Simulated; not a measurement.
SiNi2: several calculations on one system

## 1. Relaxation

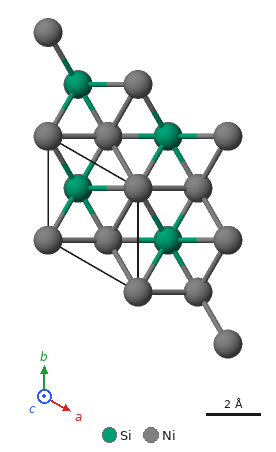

Starting structure of solid SiNi2 (set up in P6_3/mmc). Style: ball-and-stick. Shown: the cell of the calculation, repeated 2 × 2 × 1 with one cell outlined, along the c axis.

Case: relaxed at -3 GPa.

Theory: DFT PBEsol, scalar-relativistic, plane waves, PAW.

Input file:
```yaml
crystal:
  lattice:
    - [3.904983495, 0.0, 0.0]
    - [-1.9524917475, 3.381814908, 0.0]
    - [0.0, 0.0, 4.9634035626]
  atoms:
    - { symbol: Si, position: [0.3333333333, 0.6666666667, 0.75] }
    - { symbol: Si, position: [0.6666666667, 0.3333333333, 0.25] }
    - { symbol: Ni, position: [0.0, 0.0, 0.0] }
    - { symbol: Ni, position: [0.0, 0.0, 0.5] }
    - { symbol: Ni, position: [0.3333333333, 0.6666666667, 0.25] }
    - { symbol: Ni, position: [0.6666666667, 0.3333333333, 0.75] }
basis:
  ecutwfc: 420
kpoints:
  mp_grid: { grid: [12, 12, 8] }
hamiltonian:
  xc: pbesol
scf:
  occupations: { method: gaussian, width: 0.1 }
output:
  forces: true
  stress: true
  eigenvalues: true
relax:
  adjacent_minimum: "off"
  f_tol: 0.008
  max_steps: 50
  cell: { stress_tol: 0.08, p_target: -3.0 }
```

Command:
```bash
dft run input.yaml --threads 1 --pin off --max-ram 2560MiB --backend cpu --events-out ev --progress --plain --runs-dir out
```

Where does the relaxation end?

Answer. No atom moves by more than 0.005 Å relative to the cell. Cell: a = b 3.905 → 3.884 Å (−0.5 %), c 4.963 → 4.945 Å (−0.4 %). Volume −1.4 %. Among the contacts that change: Ni3–Ni5 2.573 → 2.561 Å, Si1–Ni3 2.573 → 2.561 Å, Si1–Ni6 2.255 → 2.242 Å, Si1–Ni5 2.482 → 2.472 Å. The space group stays P6_3/mmc (No. 194). After 3 accepted moves (4 points after the start) the energy has fallen by 4.5 meV per atom. With the target pressure of -3 GPa, the enthalpy E + pV changes by −1.6 meV per atom. All forces vanish by symmetry, so only the cell relaxes. The pressure goes from −6.05 to −3.00 GPa. At 1 point the geometry stayed and the basis and grid were re-selected for the new cell (energy shift of 0.1 meV per atom at most each time). Cost: 63 s on 1 thread of Arm Neoverse V2 (shared host), peak memory 0.49 GiB.

## 2. Relaxation

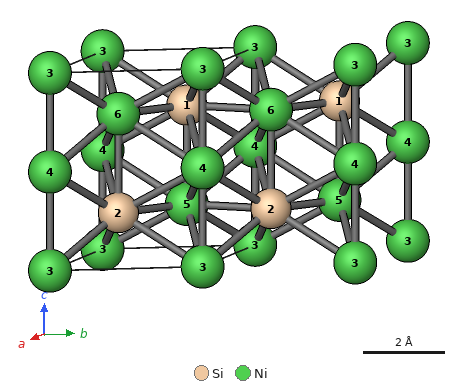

Solid SiNi2 (set up in P6_3/mmc), before the relaxation. Style: ball-and-stick. Shown: the cell of the calculation, repeated 1 × 2 × 1 with one cell outlined, slightly off an axis.

Method: DFT PBEsol, scalar-relativistic, plane waves, PAW.

The input:
```yaml
crystal:
  lattice:
    - [3.8359985066, 0.0, 0.0]
    - [-1.9179992533, 3.3220721556, 0.0]
    - [0.0, 0.0, 4.948]
  atoms:
    - { symbol: Si, position: [0.3333333333, 0.6666666667, 0.75] }
    - { symbol: Si, position: [0.6666666667, 0.3333333333, 0.25] }
    - { symbol: Ni, position: [0.0, 0.0, 0.0] }
    - { symbol: Ni, position: [0.0, 0.0, 0.5] }
    - { symbol: Ni, position: [0.3333333333, 0.6666666667, 0.25] }
    - { symbol: Ni, position: [0.6666666667, 0.3333333333, 0.75] }
basis:
  ecutwfc: 420
kpoints:
  mp_grid: { grid: [12, 12, 8] }
hamiltonian:
  xc: pbesol
scf:
  occupations: { method: gaussian, width: 0.1 }
output:
  forces: true
  stress: true
  eigenvalues: true
  write_density: true
  write_potential: true
  elf: true
  volumetric_format: npy
relax:
  adjacent_minimum: "off"
  f_tol: 0.005
  max_steps: 80
  cell: { stress_tol: 0.05 }
```

Launched with:
```bash
dft run input.yaml --threads 1 --pin off --max-ram 2560MiB --backend cpu --events-out ev --progress --plain --runs-dir out
```

### Predict the outcome.

No atom moves by more than 0.005 Å relative to the cell. Cell: a = b 3.836 → 3.868 Å (+0.8 %), c 4.948 → 4.917 Å (−0.6 %). Volume +1.1 %. Some distances before and after: Si1–Ni6 2.215 → 2.233 Å, Ni3–Ni4 2.474 → 2.458 Å, Si1–Ni5 2.474 → 2.458 Å, Ni3–Ni5 2.537 → 2.549 Å. The space group stays P6_3/mmc (No. 194). Over 3 accepted moves (4 points after the start) the energy falls by 14.8 meV per cell of the calculation. All forces vanish by symmetry, so only the cell relaxes. Pressure: 2.88 GPa at the start and −0.01 GPa at the end. The SCF was repeated once at an unchanged geometry on a basis and grid sized afresh for the cell, which shifted the energy by 0.3 meV per cell of the calculation at most.

Step by step:

```
step  E − E(0), meV/atom  pressure, GPa  volume, Å³/atom                      note
   0                0.00           2.88           10.509                          
   1               -1.64           1.35           10.569                          
   2               -2.41          -0.03           10.622                          
   3               -2.41          -0.02           10.621                          
   4               -2.46          -0.01           10.621  same geometry, new basis
```

The end point in the same view:

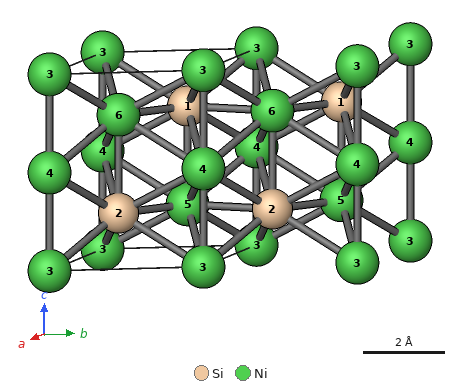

## 3. Series

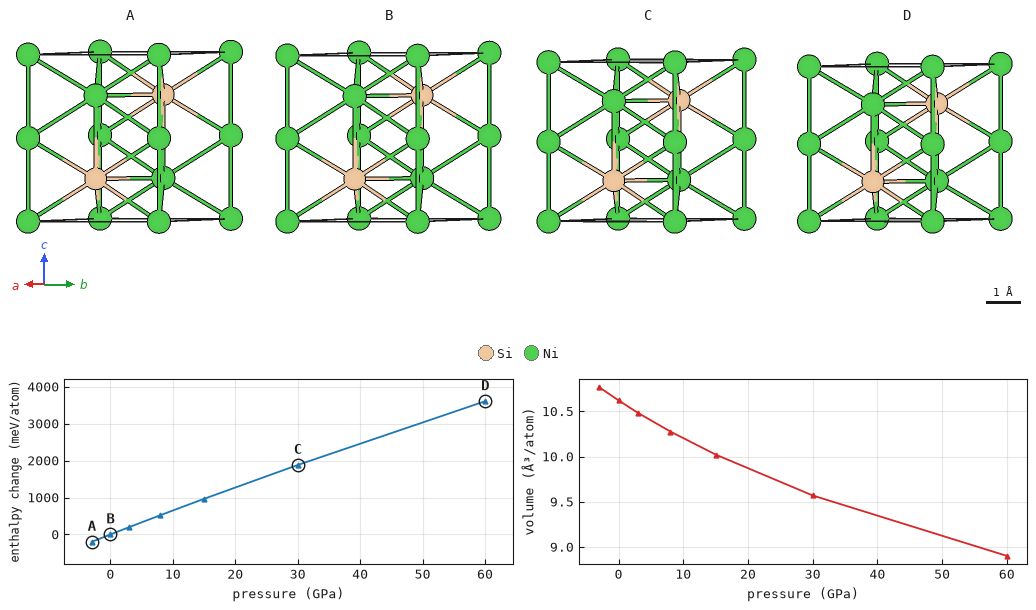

Members of a series of calculations on solid SiNi$_{2}$ (set up in P6_3/mmc), marked on the first curve. The picture is a ball-and-stick view of the cell of the calculation, seen from a free direction.

All numbers below come from an electronic-structure code, DFT PBEsol, scalar-relativistic, plane waves, PAW. (plane-wave cutoff 420 eV; k-point mesh 12 × 12 × 8; occupations gaussian; smearing width 0.1 eV; no spin polarisation)

**How does the crystal respond to pressure?**

The structure is relaxed at several pressures. A (pressure −3.0 GPa): enthalpy change −200 meV/atom, volume 10.77 Å³ per atom. B (pressure 0.0 GPa): enthalpy change 0.0 meV/atom, volume 10.62 Å³ per atom. C (pressure 30.0 GPa): enthalpy change 1881 meV/atom, volume 9.57 Å³ per atom. D (pressure 60.0 GPa): enthalpy change 3606 meV/atom, volume 8.90 Å³ per atom. The rest compares A with D. The volume changes by −17.3 %, with a = b 3.884 → 3.667 Å (−5.6 %), c 4.945 → 4.587 Å (−7.2 %). Among the bonded contacts that change: Ni–Ni 2.472 → 2.293 Å, Ni–Si 2.472 → 2.293 Å, Ni–Si 2.561 → 2.408 Å.
